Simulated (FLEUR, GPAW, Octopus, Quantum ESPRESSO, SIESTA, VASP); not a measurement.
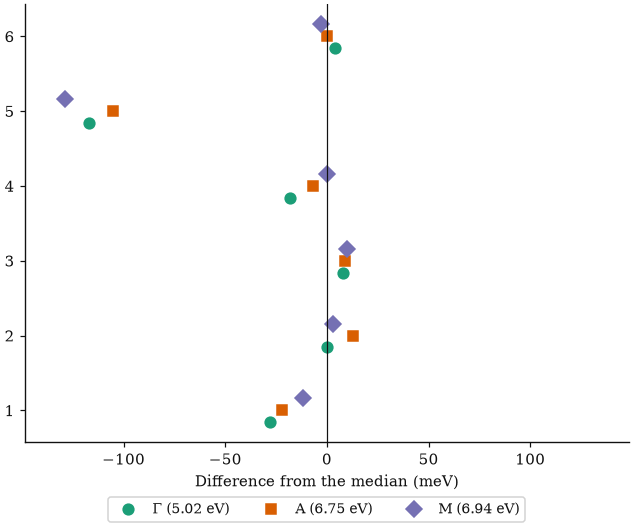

Lowest conduction level at each named k point, counted from the valence-band top at Γ, for rutile-type SiO2, space group P4_2/mnm, 6 atoms in the cell; a = 4.233 Å, c = 2.693 Å (tetragonal axes). Six programs ran PBEsol (no spin polarisation, no spin-orbit coupling) on the same cell and 6×6×10 k mesh. The plot shows each result less the median of the plane-wave, real-space and all-electron runs, which the legend gives.

The programs are FLEUR, GPAW, Octopus, Quantum ESPRESSO, SIESTA and VASP. Which number lies farthest out, and which program is it likely to be?

Number 5, off by −129 meV at M; it is SIESTA (local basis). The numbers: 1 VASP; 2 GPAW; 3 Quantum ESPRESSO; 4 FLEUR; 5 SIESTA; 6 Octopus.

The plane-wave, real-space and all-electron programs (FLEUR, Octopus, Quantum ESPRESSO, VASP and GPAW) agree within 36 meV at these points. SIESTA departs by up to −129 meV (at M).

```csv
program,kind,valence electrons,Γ (eV),A (eV),M (eV)
VASP,plane waves,32,4.988,6.725,6.924
GPAW,plane waves,32,5.016,6.760,6.939
Quantum ESPRESSO,plane waves,32,5.024,6.756,6.946
FLEUR,all-electron,–,4.998,6.740,6.936
SIESTA,local basis,32,4.899,6.642,6.807
Octopus,real-space grid,32,5.020,6.747,6.933
```

Settings. VASP PAW PBE potentials, release 64 (Si, O), 520 eV cutoff, Fermi-Dirac smearing of 0.05 eV (VASP 6.6.1). PAW data sets generated in the run's folder for this functional, 800 eV cutoff, Fermi-Dirac smearing of 0.05 eV (GPAW 26.7.0). GBRV 1.5 PBEsol, 612 eV cutoff, Fermi-Dirac smearing of 0.05 eV (Quantum ESPRESSO 7.5). all-electron, Fermi-Dirac smearing of 0.05 eV (FLEUR MaX-R8.1 (later development tree)). PseudoDojo 0.4 standard (PBEsol files), DZP (energy shift 0.003 Ry) basis, Fermi-Dirac smearing of 0.05 eV (SIESTA). pseudodojo_pbesol (PseudoDojo 0.4, PBEsol), Fermi-Dirac smearing of 0.05 eV (Octopus 16.4).

LDA, GGA and most meta-GGA functionals understate gaps. The usual form of SiO2 is α-quartz. VASP: the PAW data sets were made with another functional. SIESTA: the basis of atomic orbitals isn't converged, which shifts gaps and empty levels.

Wall times with 6 atoms in the input: PBEsol single point in Quantum ESPRESSO, 24 s on 2 MPI ranks. Each time covers all that its run computed. The hosts were shared with other jobs.
